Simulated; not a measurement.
```
Ge
1.0
     4.05816    0.00000    0.00000
    -2.02908    3.51447    0.00000
     0.00000    0.00000   22.53299
Ge
6
Direct
  0.33333 0.66667 0.33241
  0.66667 0.33333 0.36759
  0.66667 0.33333 0.48169
  0.33333 0.66667 0.51831
  0.33333 0.66667 0.63241
  0.66667 0.33333 0.66759
```

Computed with DFT PBE, scalar-relativistic, plane waves, PAW.

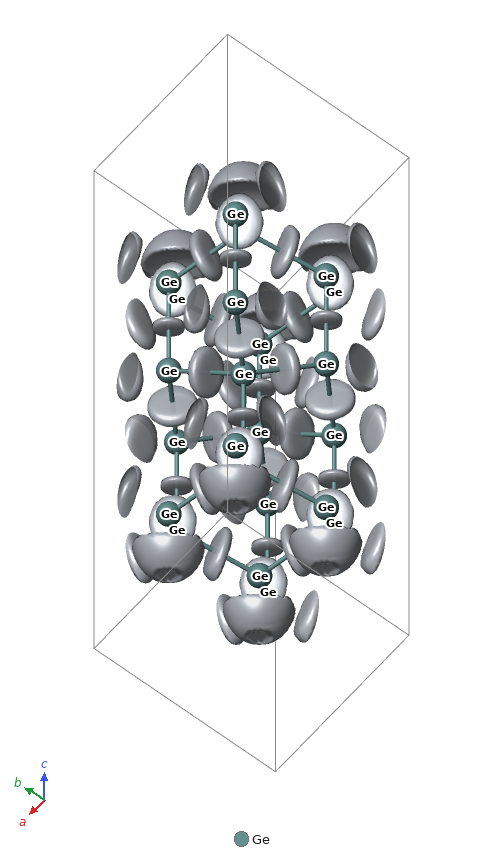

Ge (slab). Isosurface of the electron localisation function at 0.65 (grey), seen at an oblique angle. Core shells and regions of very low density are left out. Sticks mark near contacts.

**Identify the bonds, lone pairs and shells in this picture.**

At this value the surface marks out eleven regions between bonded Ge–Ge atoms and two lobes on Ge, pointing away from the bonds (lone pairs), counted in one cell of 6 atoms. Counts are for one cell; the picture repeats the cell along the surface.

Values along some short contacts:
Ge–Ge (2.47 Å): the ELF peaks at about 0.75 between the atoms. Ge–Ge (2.57 Å): the ELF peaks at about 0.70 between the atoms.

**Does the calculation make it a metal, or give it a gap?**

It is gapless in this calculation (a metal or semimetal).

Timing: the PBE relaxation behind this (6 atoms in its input) took 2.5 min of wall time on one thread of Intel Xeon at 2.5 GHz (Skylake/Cascade Lake), with a peak memory of 0.56 GiB. Launch command: `dft run input.yaml --threads 1 --pin off --max-ram 2560MiB --backend cpu --events-out ev --progress --plain --runs-dir out`. The host was shared, so the time is rough. The program was a development build.
